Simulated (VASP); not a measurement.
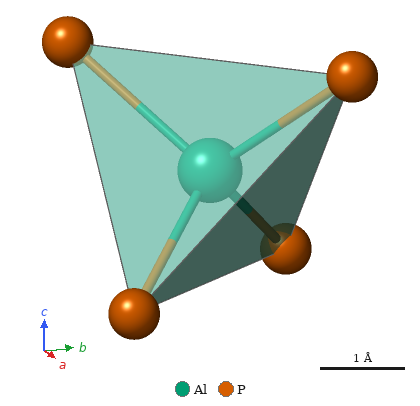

Coordination of Al in AlP (F-43m). Continuous shape measures are computed against ideal polyhedra (0 is ideal; above about 3 the distortion is strong). Origin: an entry of the Crystallography Open Database, as set up for an electronic-structure calculation.

Question: What geometry does the central atom have?

Answer: AlP4: an essentially ideal tetrahedron (coordination number 4, S = 0.00; next best see-saw, S = 9.8).

Question: Does the central atom sit at the centroid of its ligands?

Answer: Yes, to within 0.01 Å; the site symmetry is -43m.

Question: How long are the bonds?

Answer: 4 × Al–P 2.36 Å. The next neighbour, not counted, lies at 3.85 Å.

Run time: the PBEsol single point behind this (2 atoms in its input) needed 7 s on one MPI rank of Intel Xeon Platinum 8559C (Emerald Rapids). Command: `mpirun -np 1 vasp_std > vasp.out`. The host was shared, so the time is rough.
